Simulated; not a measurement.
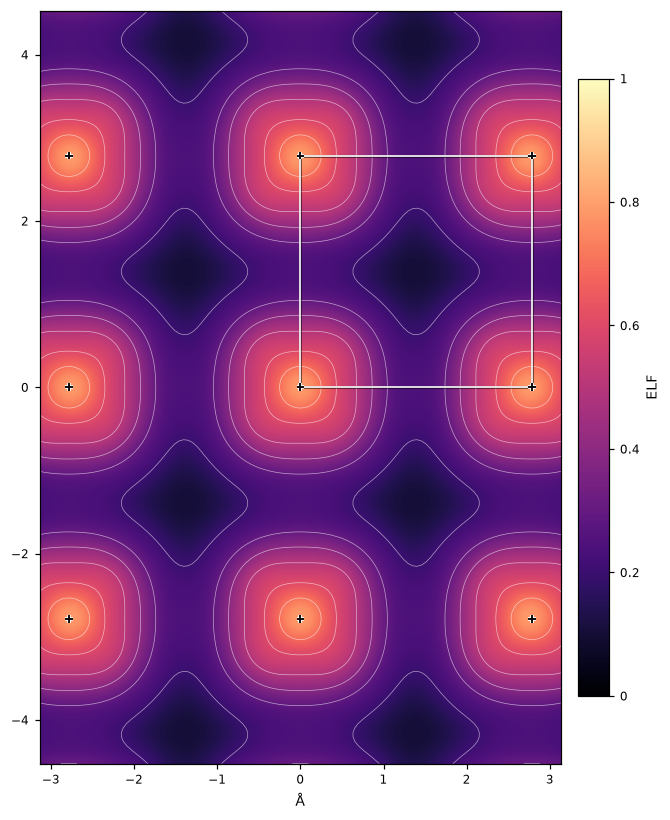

The electron localisation function on a plane through atoms (crosses mark nuclei in the plane).

The calculation used Kohn-Sham DFT of a periodic cell, PBE, built-in PAW.

Candidates:
A. Au, a = 2.78 Å, b = 2.78 Å, c = 2.78 Å, α = 90.00°, β = 90.00°, γ = 90.00°. Space group Pm-3m; a generated structure, not necessarily the stable one; computed pressure about −4 GPa in this cell.
B. BaTiO3, a = 3.96 Å, b = 5.67 Å, c = 5.73 Å, α = 93.55°, β = 92.29°, γ = 91.36°. Space group P1; computed pressure about 3 GPa in this cell.
C. Pb, a = 4.92 Å, b = 4.94 Å, c = 3.46 Å, α = 89.85°, β = 134.24°, γ = 90.26°. Space group P-1; computed pressure about 3 GPa in this cell.

Question: Which system is this?

Answer: Candidate A: Au on the (100) plane of the conventional cell, which holds Au. Au–Au (2.78 Å): the ELF is about 0.25 at the midpoint (no localised pair shows between them).

Cost: 3 timed runs behind this (PBE single point) took 1 to 22 s of wall time each, on 1 to 4 threads of Arm Neoverse V1 or Intel Xeon at 2.3 GHz. The hosts were shared, and the program was a development build.
